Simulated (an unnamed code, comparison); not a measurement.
System: HfTe₃ (monoclinic ZrSe3-type), space group P2_1/m (No. 11).

Calculation (unnamed code): density functional and related methods for the ideal system with static nuclei, beside a published experiment.

| setting | value |
| --- | --- |
| measurement temperature | 295 K |
| method | PBE |
| wave cutoff | 420 eV |
| k mesh | 6x10x4 |

The measurement: powder XRD, Rietveld refinement; powder.

What does the calculation give for the comparison of calculated and measured values of the bond length? The cases: Hf-Te2(e) no.2; Te1(e)-Te3(e) no.1; Te1(e)-Te3(e) no.6.

The mean deviation, computed less measured, is −0.012 Å and the mean absolute deviation 0.061 Å. The largest miss is that of Hf-Te2(e) no.2: 2.964 computed against 3.074 Å measured. The values, computed (measured): Hf-Te2(e) no.2 2.964 (3.074); Te1(e)-Te3(e) no.1 2.889 (2.870); Te1(e)-Te3(e) no.6 3.064 (3.010).

```csv
value,computed bond length (Å),measured
Hf-Te2(e) no.2,2.964,3.074
Te1(e)-Te3(e) no.1,2.889,2.870
Te1(e)-Te3(e) no.6,3.064,3.010
```

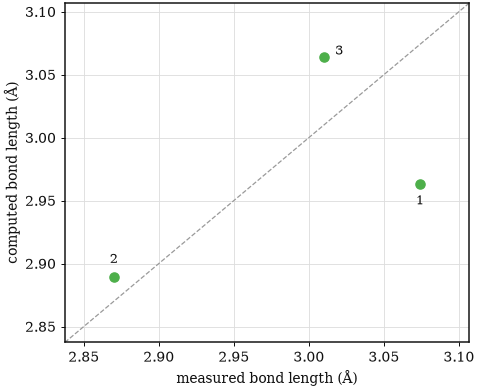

The dashed line marks perfect agreement. Points: 1 = Hf-Te2(e) no.2; 2 = Te1(e)-Te3(e) no.1; 3 = Te1(e)-Te3(e) no.6.

Note: about the measurement of Hf-Te2(e) no.2: powder Rietveld refinement with constrained isotropic displacement factors; the paper's Te(1) is the tellurium outside the Te–Te pairs, labelled Te2(e) in the computation; the twofold distance matches by multiplicity; about the measurement of Te1(e)-Te3(e) no.1: powder Rietveld refinement with constrained isotropic displacement factors; same shorter Te–Te contact in the tellurium chains across the layer surface; site labels differ; about the measurement of Te1(e)-Te3(e) no.6: powder Rietveld refinement with constrained isotropic displacement factors; same longer Te–Te contact between the pairs; site labels differ.

Notes kept with the whole set of runs made for this paper; some concern runs or levels that aren't shown here:
- The PBE+D3(BJ) cell is sensitive to the k mesh: b moves from 3.747 to 3.832 Å between the 4×6×2 mesh of the earlier, looser relaxation and the final 6×10×4 mesh; a still denser mesh was not tried.
- Cells, moduli and phonons were computed without spin-orbit coupling.

Run times: 7 of the runs behind this (unnamed code; inputs of 8 atoms) needed 7.2 s to 5.9 min of wall time each (median 3.2 min), on 4 threads of Intel Xeon Platinum 8488C (Sapphire Rapids). Among them: PBE+D3(BJ) single point, 7.2 s; PBE+D3(BJ) cell relaxation (2 runs), 88 s to 4 min each; PBE cell relaxation, 5.9 min. Launch command: `dft run input.yaml --threads 4 --pin off --max-ram 10240MiB --backend cpu --events-out ev --progress --plain --runs-dir out`. This isn't a like-for-like benchmark. The hosts were shared, and the unnamed code was a development build.
